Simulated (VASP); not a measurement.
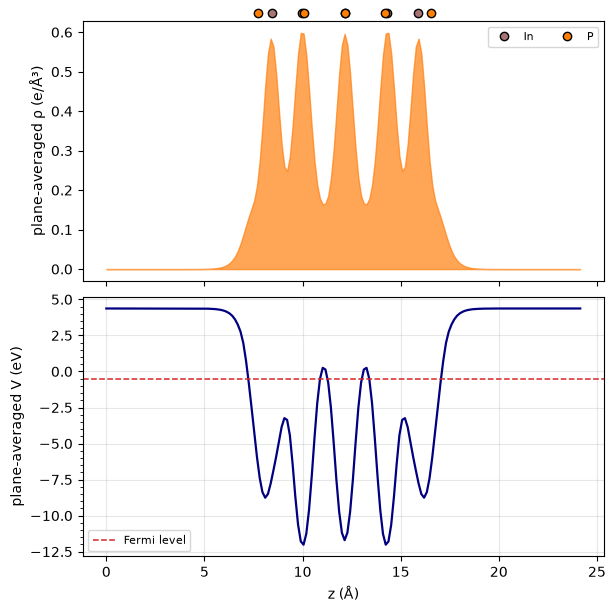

*InP (slab). Plane average of the electrostatic potential energy of an electron and of the valence pseudo-density across the slab. Circles mark the heights of the atoms.*

Level of theory: Kohn-Sham DFT of a periodic cell, PBEsol, VASP PAW PBE potentials, recommended (VASP 6.6.1).

In a PAW calculation such maps are meaningful between the atoms, not at the nuclei.

> How far above the Fermi level of the calculation is the vacuum level?

4.9 eV. The slab has a gap, so where the Fermi level lies in it, or at its edge, is a convention, and this isn't a work function in the metallic sense.

> How thick is the slab, and how wide the vacuum?

The outermost nuclei are 8.8 Å apart, in 7 atomic planes; the rest of the cell's height, 15.5 Å, is vacuum.

Run time: the VASP run behind this took 2.9 min of wall time on 8 MPI ranks of Intel Xeon Platinum 8488C (Sapphire Rapids). The command was `mpirun -np 8 vasp_std > vasp.out`. The host was shared with other jobs, which can slow a run.
